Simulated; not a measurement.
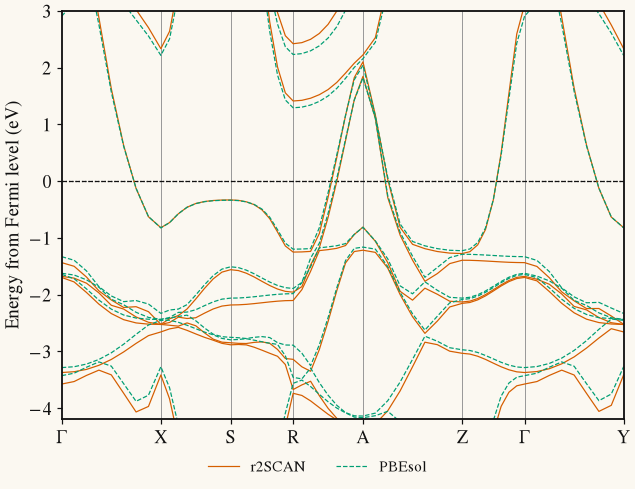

Band structures of NiAl, space group Cmmm, close to P4/mmm, 2 atoms in the primitive cell (a = 2.75 Å, b = 2.75 Å, c = 3.10 Å, α = 90.00°, β = 90.00°, γ = 90.43°), by two methods on the same cell. Each is counted from its own Fermi level.

What changes from one method to the other?

Answer. Both give a metal. Levels within 1 eV of the Fermi level in either run differ by 0.02 eV on average and by 0.11 eV at most (between R and A). Filled levels 1 to 5 eV under it lie 0.11 eV higher on average in PBEsol than in r2SCAN.

Settings. r2SCAN: all-electron LAPW, collinear spin, ferromagnetic start that ends with little or no moment, no spin-orbit coupling, 10×10×9 k mesh, Fermi-Dirac smearing of 0.05 eV. PBEsol: all-electron LAPW, collinear spin, ferromagnetic start that ends with little or no moment, no spin-orbit coupling, 10×10×9 k mesh, Fermi-Dirac smearing of 0.05 eV.

In reduced coordinates of the cell that was run, X is (0.496, 0.496, 0), S is (0, 0.5, 0), R is (0, 0.5, 0.5), A is (0.496, 0.496, 0.5), Z is (0, 0, 0.5) and Y is (−0.5, 0.5, 0). Bands are joined in order of energy. The cell comes from a database of computed structures, and whether it is the stable form of this composition wasn't checked.

Wall-clock times with 2 atoms in the input: PBEsol band structure, 12 s; r2SCAN band structure, 19 s. They ran on 2 threads of AMD EPYC 9R45 (Zen 5). Launch command: `dft run input.yaml --threads 2 --pin off --max-ram 6144MiB --backend cpu --events-out ev --progress --plain --runs-dir out`. The times give a sense of scale, and aren't a controlled comparison. The hosts were shared, and the program was a development build.
